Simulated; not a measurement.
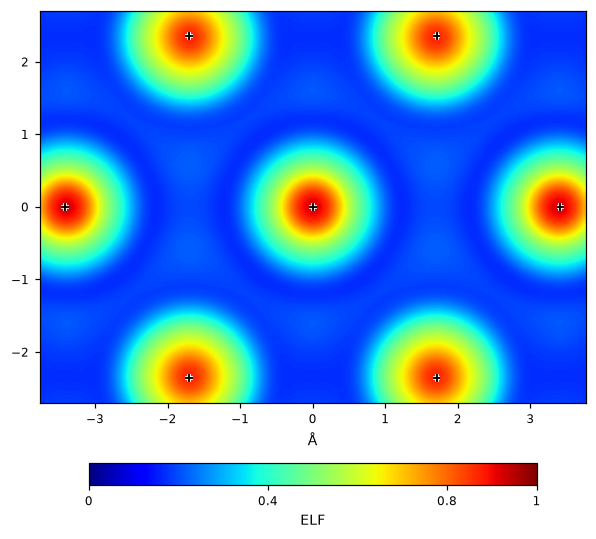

The electron localisation function on a plane through atoms (crosses mark nuclei in the plane).

All numbers below come from an electronic-structure code, DFT PBEsol, scalar-relativistic, plane waves, PAW.

Candidates:
A. Ca, a = 4.48 Å, b = 4.48 Å, c = 4.66 Å, α = 90.00°, β = 90.00°, γ = 90.00°. Space group I4/mmm; changed on purpose from its base cell (strain +0.000 along x and y, +0.040 along z, atoms carried along); computed pressure about −2 GPa in this cell.
B. CdAg, a = 3.41 Å, b = 3.41 Å, c = 3.25 Å, α = 90.00°, β = 90.00°, γ = 90.00°. Space group P4/mmm; changed on purpose from its base cell (strain +0.025 along x and y, -0.025 along z, atoms carried along); computed pressure about −4 GPa in this cell; computed without spin polarisation.

Which system is this?

Candidate B: CdAg on the (101̄) plane of the conventional cell, which holds Cd and Ag. Cd–Ag (2.91 Å): the ELF is about 0.20 at the midpoint (no shared electron pair shows on this line).

Cost: of two timed runs behind this (PBEsol single point), the shorter took 11 s of wall time and the longer 17 s, on one thread of Arm Neoverse V1. The hosts were shared with other jobs. The program was a development build.
